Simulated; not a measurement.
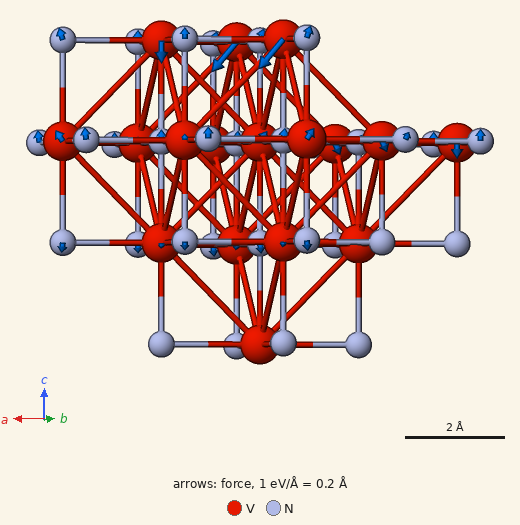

Starting geometry of a slab of composition VN (cut from the Fm-3m phase) with the computed forces as blue arrows. The picture is a ball-and-stick view of the atoms within 5.0 Å of the atom that moves most (axes of the 1 × 2 repeat of the cell, outlined in the plane, without the vacuum (origin shifted)), seen from a free direction.

Case: stripe over 1.5 of 3 cells, two steps. 12 atoms are held fixed.

Theory: DFT PBE, scalar-relativistic, plane waves, PAW. Settings: plane-wave cutoff 420 eV; k-point mesh 3 × 8 × 1; occupations gaussian; smearing width 0.1 eV; no spin polarisation; dipole correction; atoms relaxed in a fixed cell; force threshold 0.02 eV/Å; at most 45 steps.

Is this structure relaxed? If not, where do the atoms go?

It isn't relaxed: the largest force vector, on V atoms, is 4.06 eV/Å. The final displacements follow the starting forces only in part (cosine between the two patterns 0.77). Over 7 geometry steps the energy falls by 3.057 eV per cell of the calculation. The largest force component left free by the constraints goes from 3.1 to 0.015 eV/Å. The largest moves, 0.30 Å, are those of V atoms. Largest moves by element: V 0.30 Å, N 0.13 Å. The cell stays as it was. Some distances before and after: V–V 2.911 → 3.257 Å, N–V 2.058 → 2.342 Å, V–V 2.911 → 3.183 Å, V–V 2.911 → 2.664 Å. Bond angles that change, for instance: V–N–V 180.0° → 164.6°, V–N–V 180.0° → 165.8°, V–N–V 90.0° → 104.1°. The run took 11 min on 4 threads of Arm Neoverse V2, on a shared host, peak memory 4.5 GiB.
